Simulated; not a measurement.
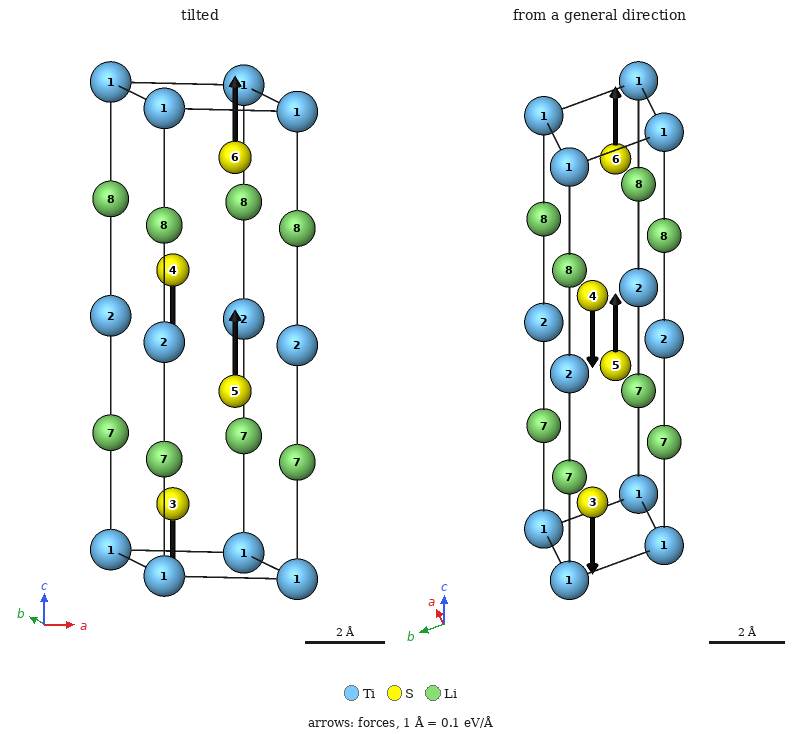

Spheres-only representation of a periodic structure, projected slightly off an axis and from a general direction. The outline marks the simulation cell. The arrows are the computed forces on the atoms.

System: LiTiS$_{2}$. Run with DFT, PAW plane waves, LDA and these settings: wavefunction cutoff 420 eV, 11×11×3 k-mesh, Fermi-Dirac smearing of 0.1 eV, no spin polarisation.

Do the forces show a relaxed structure?

Answer. No. The atoms still feel forces of up to about 0.17 eV/Å, above a usual threshold of 0.01 to 0.03 eV/Å.

Which atom feels the largest force?

Answer. All S atoms, about 0.17 eV/Å.

The model is a structure as deposited in the Crystallography Open Database, scaled to 96.9 % of the listed volume; its atoms and cell weren't optimised. It went into a calculation with the program.

Cost: the run behind this (8 atoms in its input) took 63 s of wall time on one thread (processor not recorded). The program was a development build.
